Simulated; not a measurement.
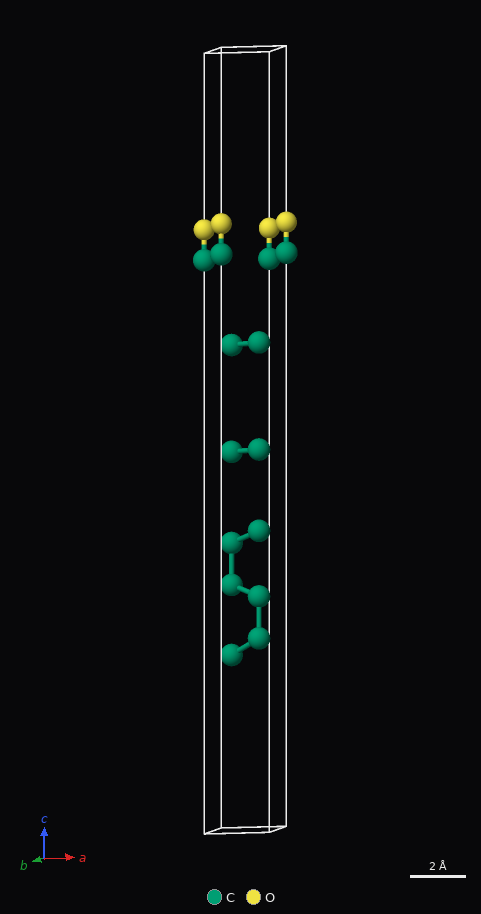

This ball-and-stick model is shown from a general direction. One simulation cell is framed, with atoms on its boundary repeated.

Characterise what is shown.

- Its composition is C₁₁O.
- In the cell are 11 C, 1 O, which makes 1 formula unit.
- O bonds to one C at about 1.1 Å.
- Counting atoms within bonding range gives coordination numbers of C 1 to 4 (mean 3.2).

Provenance: an entry, possibly a prediction, of the Crystallography Open Database, from which, or from its relaxed cell, a slab was cut and an adsorbate added. The atoms were relaxed in a fixed cell with DFT PBEsol, scalar-relativistic, plane waves, PAW, but for five held in place.

Some atoms or directions were held in place while the rest relaxed, and force components of up to 4.4 eV/Å remain.

The PBEsol relaxation behind this (12 atoms in its input) took 3 min (wall time) on 2 threads of AMD EPYC 7R43 (Zen 3), with a peak memory of 0.46 GiB. The host was shared, so the time is rough. The program was a development build.
